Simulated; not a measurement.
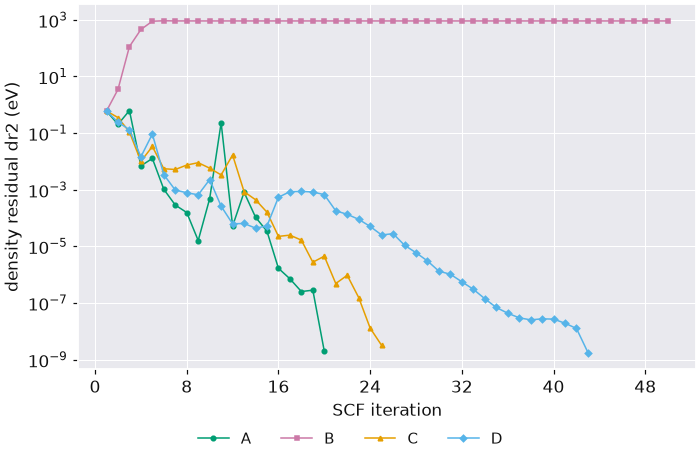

Several SCF runs on one cell, each with SCF settings of its own.
- system: MnIr (P4/mmm, 2 atoms in the cell)
- method: unnamed code, DFT, PBE, PAW, plane waves, scalar-relativistic; cutoff 420 eV, 10×10×8 k-mesh, Gaussian smearing of 0.05 eV, collinear spins

> Match the curves to the settings.
1. Broyden, beta 0.1, history 3, no preconditioner
2. default SCF settings
3. linear mixing, beta 0.5, no preconditioner
4. Anderson, beta 0.2, history 12, no preconditioner

A is 2 (default SCF settings): it converged in 20 iterations.
B is 3 (linear mixing, beta 0.5, no preconditioner): it stopped unconverged after 50 (the residual grew by about 3 orders of magnitude and ended in a two-step oscillation of the energy, not drawn).
C is 4 (Anderson, beta 0.2, history 12, no preconditioner): it converged in 25 iterations.
D is 1 (Broyden, beta 0.1, history 3, no preconditioner): it converged in 43 iterations.

Timing: 4 timed runs behind this (inputs of 2 atoms; 1 unconverged or failed) lasted 4 to 21 s of wall time each, on 2 threads of Intel Xeon 6975P-C (Granite Rapids). The hosts were shared with other jobs. The program was a development build.
